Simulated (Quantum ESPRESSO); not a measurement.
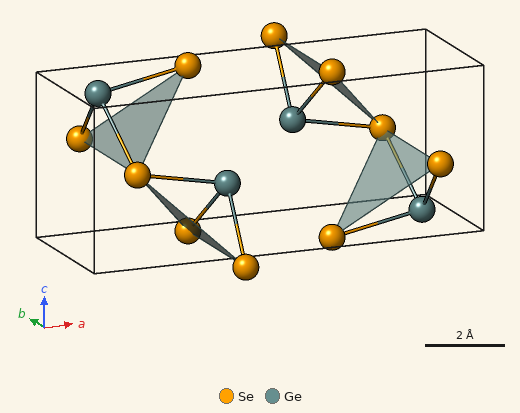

Figure 1. The structure as given in the input (polyhedral view of the cell of the calculation, seen slightly off an axis; polyhedra are completed across the faces of the cell).

**Relaxation of cell and atoms of GeSe (part 1 of 2)**

GeSe (8 atoms in the cell), computed with Kohn-Sham DFT of a periodic cell, PBEsol with D3, PseudoDojo 0.4.1 SR PBEsol standard, no spin polarisation (Quantum ESPRESSO 7.5).

The structure derives from an entry of the Crystallography Open Database.

### Input
```
&CONTROL
  calculation = 'vc-relax'
  prefix = 'pwscf'
  outdir = './tmp'
  pseudo_dir = './pseudo'
  tprnfor = .true.
  tstress = .true.
  disk_io = 'low'
  nstep = 40
  forc_conv_thr = 0.0004
  etot_conv_thr = 1d-05
/
&SYSTEM
  ibrav = 0
  nat = 8
  ntyp = 2
  ecutwfc = 86
  nbnd = 76
  occupations = 'smearing'
  smearing = 'fd'
  degauss = 0.00367493
  vdw_corr = 'grimme-d3'
  dftd3_version = 3
/
&ELECTRONS
  conv_thr = 1.6d-09
  electron_maxstep = 120
  mixing_beta = 0.5
/
&IONS
  ion_dynamics = 'bfgs'
/
&CELL
  cell_dynamics = 'bfgs'
  press = 0
  press_conv_thr = 0.3
/
ATOMIC_SPECIES
Se    78.9710 Se.upf
Ge    72.6300 Ge.upf
CELL_PARAMETERS angstrom
  10.7900000000    0.0000000000    0.0000000000
   0.0000000000    3.8200000000    0.0000000000
   0.0000000000    0.0000000000    4.3800000000
ATOMIC_POSITIONS angstrom
Se     1.5969200000    0.9550000000    2.2031400000
Se     6.9919200000    0.9550000000    4.3668600000
Se     3.7980800000    2.8650000000    0.0131400000
Se     9.1930800000    2.8650000000    2.1768600000
Ge     9.4844100000    0.9550000000    0.4642800000
Ge     4.0894100000    0.9550000000    1.7257200000
Ge     6.7005900000    2.8650000000    2.6542800000
Ge     1.3055900000    2.8650000000    3.9157200000
K_POINTS automatic
1 3 2 0 0 0
```

Launched with:
```bash
OMP_NUM_THREADS=1 pw.x -in pw.in > pw.out
```

### Log
```
This program is part of the open-source Quantum ESPRESSO suite
     for quantum simulation of materials; please cite
         "P. Giannozzi et al., J. Phys.:Condens. Matter 21 395502 (2009);
         "P. Giannozzi et al., J. Phys.:Condens. Matter 29 465901 (2017);
         "P. Giannozzi et al., J. Chem. Phys. 152 154105 (2020);
          URL
     in publications or presentations arising from this work. More details at

     Message from routine setup:
     using ibrav=0 with symmetry is DISCOURAGED, use correct ibrav instead

     G-vector sticks info
     --------------------
     sticks:   dense  smooth     PW     G-vecs:    dense   smooth      PW
     Sum        4035    4035   1121               131391   131391   19025

     Using Slab Decomposition

     bravais-lattice index     =            0
     lattice parameter (alat)  =      20.3901  a.u.
     unit-cell volume          =    1218.3036 (a.u.)^3
     number of atoms/cell      =            8
     number of atomic types    =            2
     number of electrons       =       120.00
     number of Kohn-Sham states=           76
     kinetic-energy cutoff     =      86.0000  Ry
     charge density cutoff     =     344.0000  Ry
     scf convergence threshold =      1.6E-09
     mixing beta               =       0.5000
     number of iterations used =            8  plain     mixing
     energy convergence thresh.=      1.0E-05
     force convergence thresh. =      4.0E-04
     press convergence thresh. =      3.0E-01
     Exchange-correlation= PBESOL
                           (   1   4  10   8   0   0   0)
     nstep                     =           40

     celldm(1)=  20.390145  celldm(2)=   0.000000  celldm(3)=   0.000000
     celldm(4)=   0.000000  celldm(5)=   0.000000  celldm(6)=   0.000000

     crystal axes: (cart. coord. in units of alat)
               a(1) = (   1.000000   0.000000   0.000000 )
               a(2) = (   0.000000   0.354032   0.000000 )
               a(3) = (   0.000000   0.000000   0.405931 )

     reciprocal axes: (cart. coord. in units 2 pi/alat)
               b(1) = (  1.000000  0.000000  0.000000 )
               b(2) = (  0.000000  2.824607  0.000000 )
               b(3) = (  0.000000  0.000000  2.463470 )

     PseudoPot. # 1 for Se read from file:
     Se.upf
     Pseudo is Norm-conserving + core correction, Zval = 16.0
     Generated using ONCVPSP code by D. R. Hamann
     Using radial grid of 1198 points,  6 beta functions with:
                l(1) =   0
                l(2) =   0
                l(3) =   1
                l(4) =   1
                l(5) =   2
                l(6) =   2

     PseudoPot. # 2 for Ge read from file:
     Ge.upf
     Pseudo is Norm-conserving + core correction, Zval = 14.0
     Generated using ONCVPSP code by D. R. Hamann
     Using radial grid of 1560 points,  6 beta functions with:
                l(1) =   0
                l(2) =   0
                l(3) =   1
                l(4) =   1
                l(5) =   2
                l(6) =   2

     atomic species   valence    mass     pseudopotential
     Se               16.00    78.97100     Se( 1.00)
     Ge               14.00    72.63000     Ge( 1.00)

      8 Sym. Ops., with inversion, found ( 6 have fractional translation)

   Cartesian axes

     site n.     atom                  positions (alat units)
         1        Se     tau(   1) = (   0.1480000   0.0885079   0.2041835  )
         2        Se     tau(   2) = (   0.6480000   0.0885079   0.4047136  )
         3        Se     tau(   3) = (   0.3520000   0.2655236   0.0012178  )
         4        Se     tau(   4) = (   0.8520000   0.2655236   0.2017479  )
         5        Ge     tau(   5) = (   0.8790000   0.0885079   0.0430287  )
         6        Ge     tau(   6) = (   0.3790000   0.0885079   0.1599370  )
         7        Ge     tau(   7) = (   0.6210000   0.2655236   0.2459944  )
         8        Ge     tau(   8) = (   0.1210000   0.2655236   0.3629027  )

     --------------------------------------------
     DFT-D3 Dispersion Correction (3-body terms):
     --------------------------------------------
       Reference C6 values for interpolation:

         atom   Coordination number   C6
         Ge         0.000           727.09
         Ge         0.943           633.70
         Ge         1.945           573.31
         Ge         2.919           459.90
         Ge         3.897           360.58
         Se         0.000           427.35
         Se         0.990           427.57
         Se         1.981           421.05

       Values used:

         atom   Coordination number  R0_AB[au]  C6      C8
         Se         3.417            3.332    421.05  29958.36
         Se         3.417            3.332    421.05  29958.36
         Se         3.417            3.332    421.05  29958.36
         Se         3.417            3.332    421.05  29958.36
         Ge         3.429            3.649    404.27  37234.55
         Ge         3.429            3.649    404.27  37234.55
         Ge         3.429            3.649    404.27  37234.55
         Ge         3.429            3.649    404.27  37234.55

         Molecular C6 ( Ry / a.u.^6 ) =     26384.50

     number of k points=     4  Fermi-Dirac smearing, width (Ry)=  0.0037
                       cart. coord. in units 2pi/alat
        k(    1) = (   0.0000000   0.0000000   0.0000000), wk =   0.3333333
        k(    2) = (   0.0000000   0.0000000  -1.2317352), wk =   0.3333333
        k(    3) = (   0.0000000   0.9415358   0.0000000), wk =   0.6666667
        k(    4) = (   0.0000000   0.9415358  -1.2317352), wk =   0.6666667

     Dense  grid:   131391 G-vectors     FFT dimensions: ( 128,  48,  50)

     Initial potential from superposition of free atoms

     starting charge     119.9967, renormalised to     120.0000
     Starting wfcs are   72 randomized atomic wfcs +    4 random wfcs

     Self-consistent Calculation

     iteration #  1     ecut=    86.00 Ry     beta= 0.50
     Davidson diagonalization with overlap
     ethr =  1.00E-02,  avg # of iterations =  5.5

     Threshold (ethr) on eigenvalues was too large:
     Diagonalizing with lowered threshold

     Davidson diagonalization with overlap
     ethr =  9.04E-05,  avg # of iterations =  7.2

     total energy              =   -1682.65381123 Ry
     estimated scf accuracy    <       0.10711737 Ry

     iteration #  2     ecut=    86.00 Ry     beta= 0.50
     Davidson diagonalization with overlap
     ethr =  8.93E-05,  avg # of iterations =  2.0

     total energy              =   -1682.67226603 Ry
     estimated scf accuracy    <       0.01742882 Ry

     iteration #  3     ecut=    86.00 Ry     beta= 0.50
     Davidson diagonalization with overlap
     ethr =  1.45E-05,  avg # of iterations =  2.0

     total energy              =   -1682.67459465 Ry
     estimated scf accuracy    <       0.00281046 Ry

     iteration #  4     ecut=    86.00 Ry     beta= 0.50
     Davidson diagonalization with overlap
     ethr =  2.34E-06,  avg # of iterations =  4.5

     total energy              =   -1682.67480590 Ry
     estimated scf accuracy    <       0.00027709 Ry

     iteration #  5     ecut=    86.00 Ry     beta= 0.50
     Davidson diagonalization with overlap
     ethr =  2.31E-07,  avg # of iterations =  2.0

     total energy              =   -1682.67484958 Ry
     estimated scf accuracy    <       0.00001840 Ry

     iteration #  6     ecut=    86.00 Ry     beta= 0.50
     Davidson diagonalization with overlap
     ethr =  1.53E-08,  avg # of iterations =  2.0

     total energy              =   -1682.67485135 Ry
     estimated scf accuracy    <       0.00000188 Ry

     iteration #  7     ecut=    86.00 Ry     beta= 0.50
     Davidson diagonalization with overlap
     ethr =  1.57E-09,  avg # of iterations =  2.5

     total energy              =   -1682.67485164 Ry
     estimated scf accuracy    <       0.00000009 Ry

     iteration #  8     ecut=    86.00 Ry     beta= 0.50
     Davidson diagonalization with overlap
     ethr =  7.44E-11,  avg # of iterations =  3.8

     total energy              =   -1682.67485166 Ry
     estimated scf accuracy    <          9.8E-09 Ry

     iteration #  9     ecut=    86.00 Ry     beta= 0.50
     Davidson diagonalization with overlap
     ethr =  8.13E-12,  avg # of iterations =  2.5

     End of self-consistent calculation

          k = 0.0000 0.0000 0.0000 ( 16437 PWs)   bands (ev):

   -38.1191 -38.1190 -38.1187 -38.1186 -38.1176 -38.1175 -38.1172 -38.1172
   -38.0653 -38.0651 -38.0647 -38.0645 -38.0540 -38.0537 -38.0536 -38.0532
   -38.0407 -38.0407 -38.0402 -38.0402 -15.0641 -15.0628 -15.0594 -15.0594
   -15.0592 -15.0579 -15.0578 -15.0565 -15.0308 -15.0300 -15.0242 -15.0229
   -15.0186 -15.0159 -15.0029 -15.0023 -15.0011 -14.9997 -14.9994 -14.9982
    -5.0818  -4.6909  -3.6001  -2.9665   1.3052   2.0266   3.5228   4.1562
     4.1618   5.6213   5.7954   6.0073   6.1531   6.6280   7.5219   7.6736
     8.2574   8.4247   8.7372   9.4776  10.1154  12.1515  12.2451  12.2830
    12.5708  12.9804  13.0007  13.8055  14.4194  14.8796  15.2313  15.6132
    16.2645  16.3833  16.6349  17.1506

          k = 0.0000 0.0000-1.2317 ( 16404 PWs)   bands (ev):

   -38.1189 -38.1189 -38.1188 -38.1188 -38.1174 -38.1174 -38.1173 -38.1173
   -38.0649 -38.0649 -38.0648 -38.0648 -38.0538 -38.0538 -38.0535 -38.0535
   -38.0405 -38.0405 -38.0405 -38.0405 -15.0614 -15.0614 -15.0606 -15.0606
   -15.0598 -15.0598 -15.0576 -15.0576 -15.0254 -15.0254 -15.0252 -15.0252
   -15.0174 -15.0174 -15.0019 -15.0019 -15.0009 -15.0009 -14.9997 -14.9997
    -4.0692  -4.0692  -3.7193  -3.7193   0.6523   0.6523   1.9407   1.9407
     5.5125   5.5125   7.3616   7.3616   7.6997   7.6997   8.1834   8.1834
     8.5165   8.5165   9.1449   9.1449  10.8483  10.8483  11.5824  11.5824
    11.5903  11.5903  12.0784  12.0784  12.9026  12.9026  15.5669  15.5669
    17.7399  17.7400  18.0370  18.0370

          k = 0.0000 0.9415 0.0000 ( 16405 PWs)   bands (ev):

   -38.1191 -38.1191 -38.1189 -38.1189 -38.1172 -38.1171 -38.1170 -38.1170
   -38.0651 -38.0650 -38.0648 -38.0647 -38.0539 -38.0537 -38.0537 -38.0535
   -38.0405 -38.0405 -38.0402 -38.0402 -15.0631 -15.0624 -15.0619 -15.0614
   -15.0567 -15.0556 -15.0549 -15.0544 -15.0290 -15.0287 -15.0267 -15.0246
   -15.0172 -15.0147 -15.0092 -15.0086 -14.9987 -14.9969 -14.9964 -14.9953
    -4.3039  -3.9981  -3.2639  -3.0056   0.6460   1.2579   1.9023   2.4682
     4.8139   5.8653   6.2121   6.5601   6.5783   6.6437   7.4402   7.8771
     7.9517   8.3460   8.7033   8.8251  10.2577  10.8266  10.9737  11.4021
    11.4654  12.0299  12.0486  13.0123  13.3717  13.8769  13.9382  15.0853
    16.5763  17.2056  17.2858  17.4647

          k = 0.0000 0.9415-1.2317 ( 16400 PWs)   bands (ev):

   -38.1190 -38.1190 -38.1190 -38.1190 -38.1170 -38.1170 -38.1170 -38.1170
   -38.0649 -38.0649 -38.0648 -38.0648 -38.0538 -38.0538 -38.0536 -38.0536
   -38.0403 -38.0403 -38.0403 -38.0403 -15.0645 -15.0645 -15.0628 -15.0628
   -15.0556 -15.0556 -15.0547 -15.0547 -15.0274 -15.0274 -15.0248 -15.0248
   -15.0160 -15.0160 -15.0085 -15.0085 -14.9983 -14.9983 -14.9958 -14.9958
    -3.5481  -3.5481  -3.3289  -3.3289   1.1837   1.1837   1.9615   1.9615
     4.3525   4.3525   4.9514   4.9514   5.8978   5.8978   6.8199   6.8199
     7.2975   7.2975   8.4323   8.4323  11.6272  11.6272  13.4159  13.4159
    14.0344  14.0344  14.4463  14.4463  14.6568  14.6568  15.7993  15.7993
    15.9822  15.9822  17.0207  17.0207

     the Fermi energy is     9.7938 ev

!    total energy              =   -1682.67485166 Ry
     estimated scf accuracy    <          5.8E-10 Ry
     smearing contrib. (-TS)   =      -0.00003310 Ry
     internal energy E=F+TS    =   -1682.67481855 Ry

     The total energy is F=E-TS. E is the sum of the following terms:
     one-electron contribution =    -849.06849879 Ry
     hartree contribution      =     477.54323373 Ry
     xc contribution           =    -364.32394680 Ry
     ewald contribution        =    -946.72944519 Ry
     DFT-D3 Dispersion         =      -0.09616149 Ry

     convergence has been achieved in   9 iterations

     Forces acting on atoms (cartesian axes, Ry/au):

     atom    1 type  1   force =     0.00240795    0.00000000    0.01416618
     atom    2 type  1   force =     0.00240795    0.00000000   -0.01416618
     atom    3 type  1   force =    -0.00240795    0.00000000    0.01416618
     atom    4 type  1   force =    -0.00240795    0.00000000   -0.01416618
     atom    5 type  2   force =    -0.01150577   -0.00000000    0.01098449
     atom    6 type  2   force =    -0.01150577    0.00000000   -0.01098449
     atom    7 type  2   force =     0.01150577    0.00000000    0.01098449
     atom    8 type  2   force =     0.01150577   -0.00000000   -0.01098449
```

Run time: the PBEsol+D3 cell relaxation behind this (8 atoms in its input) took 31 min of wall time on one thread of Arm Neoverse V2. The host was shared with other jobs, which can slow a run.
